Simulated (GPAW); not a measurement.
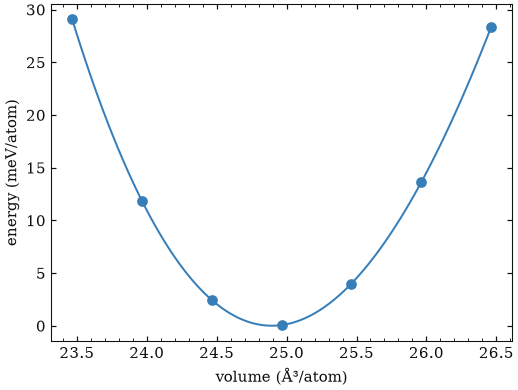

Plotted: energy against volume.

How it was computed, with GPAW 26.7.0: PAW DFT in plane waves, on a grid or in atomic orbitals, no spin polarisation; energies at scaled volumes of the given cell, shape and fractions fixed, counted from the fit's minimum, third-order Birch-Murnaghan fit. Level: C09-vdW.

> For which of these solids was it computed?
A. Te₂Mo, P6_3/mmc (No. 194)
B. BP, F-43m (No. 216)
C. PbSe, Fm-3m (No. 225)

A, Te₂Mo: energy from 0.06 meV/atom to 29.06 meV/atom, V0 24.89 Å³/atom, B0 102 GPa. The others give: BP, energy from 0.01 meV/atom to 23.05 meV/atom, V0 11.66 Å³/atom, B0 167 GPa; PbSe, energy from 0.18 meV/atom to 18.93 meV/atom, V0 28.49 Å³/atom, B0 53 GPa.

For PbSe, limits of the calculation: spin-orbit coupling left out, heavy elements.

For Te₂Mo, limits of the calculation: coarse k mesh; the atomic fractions, and in a volume scan the shape, are frozen while scaling, which makes layered, chain and framework solids too stiff.

Time and hardware: 3 timed runs behind this (C09-vdW equation of state; inputs of 2 to 6 atoms) took 30 s to 4.4 min of wall time each, on one thread of various AMD EPYC and Intel Xeon processors. The hosts were shared, so the times are rough.
